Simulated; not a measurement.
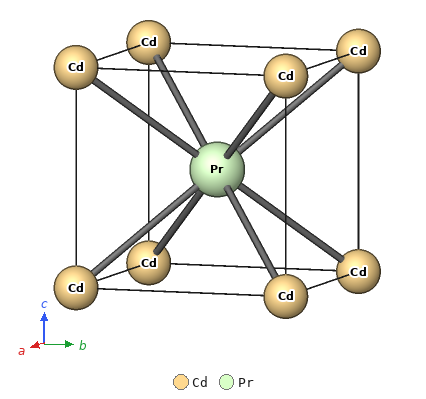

This ball-and-stick model is shown slightly off an axis. The frame is the conventional unit cell; atoms at its boundary are shown with their periodic copies.

What composition does the cell have?

PrCd. The cell holds 1 Pr, 1 Cd, counting shared atoms by their share.

What space-group symmetry does the structure have?

Pm-3m (No. 221), with Cd on 1a and Pr on 1b.

Which atoms are bonded to Pr?

Each Pr has eight Cd in a cubic arrangement.

The picture shows a structure as deposited in the Crystallography Open Database, scaled to 102.3 % of the listed volume; the geometry isn't optimised. It went into a calculation with the program.

Time and hardware: the run behind this (4 atoms in its input) took 2.9 min of wall time on one thread (processor not recorded). The program was a development build.
